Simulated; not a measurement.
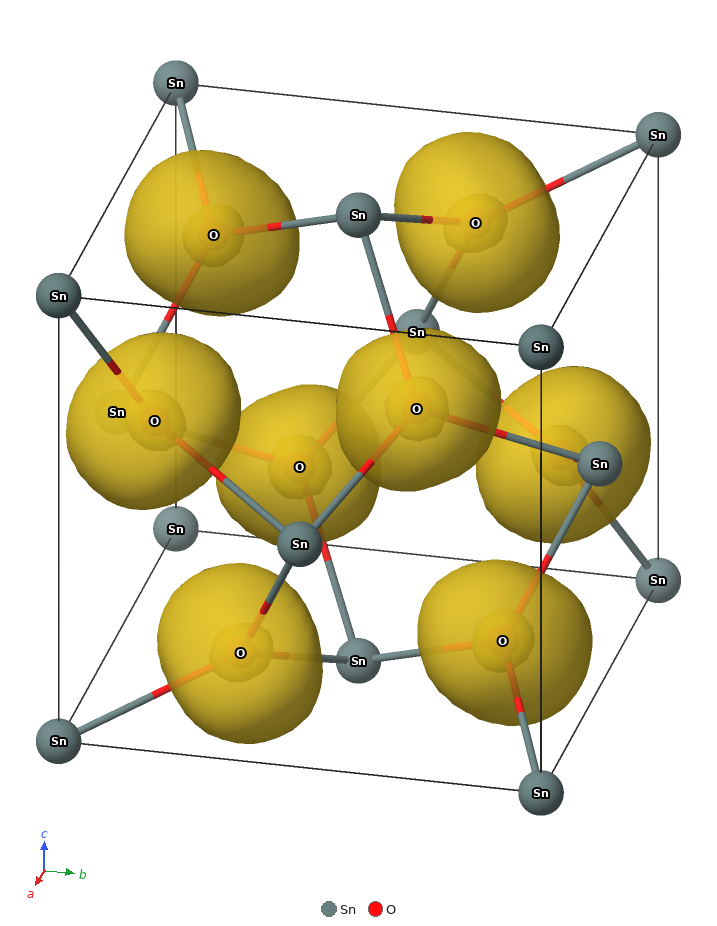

Figure. SnO$_{2}$. Isosurface of the electron localisation function at 0.65 (yellow), seen at an oblique angle. Core shells and regions of very low density are left out. Sticks mark near contacts.

Space group Pa-3; a cell that goes back to a database of computed crystals (as listed there, or changed since), not necessarily the ambient phase.

Method: Kohn-Sham DFT of a periodic cell, PBE, built-in PAW.

Core electrons are frozen (PAW), and the valence fields are smoothed inside the atomic spheres.

Where are the electrons localised?

Answer. The ELF exceeds this value in eight regions wrapped around O (the valence shell of each), counted in one cell of 12 atoms. Regions shared between cells count once. Profiles from the grid: Sn–O (2.11 Å): the ELF peaks at about 0.80 in the valence shell of O, 0.6 Å from its nucleus, and is about 0.25 at the midpoint: no shared electron pair shows on this line.

Does the calculation give a band gap?

Answer. It is gapped, with a Kohn–Sham gap of 0.60 eV at the computed k-points (the band edges may lie off the mesh, which would make the gap smaller).

A run of the PBE cell relaxation behind this (12 atoms in its input) took 7.6 s on 4 threads of Arm Neoverse V1, with a peak memory of 0.56 GiB. Command: `dft run input.yaml --threads 4 --pin off --max-ram 11264MiB --backend cpu --events-out ev --progress --plain --runs-dir out`. The host was shared, and the program was a development build.
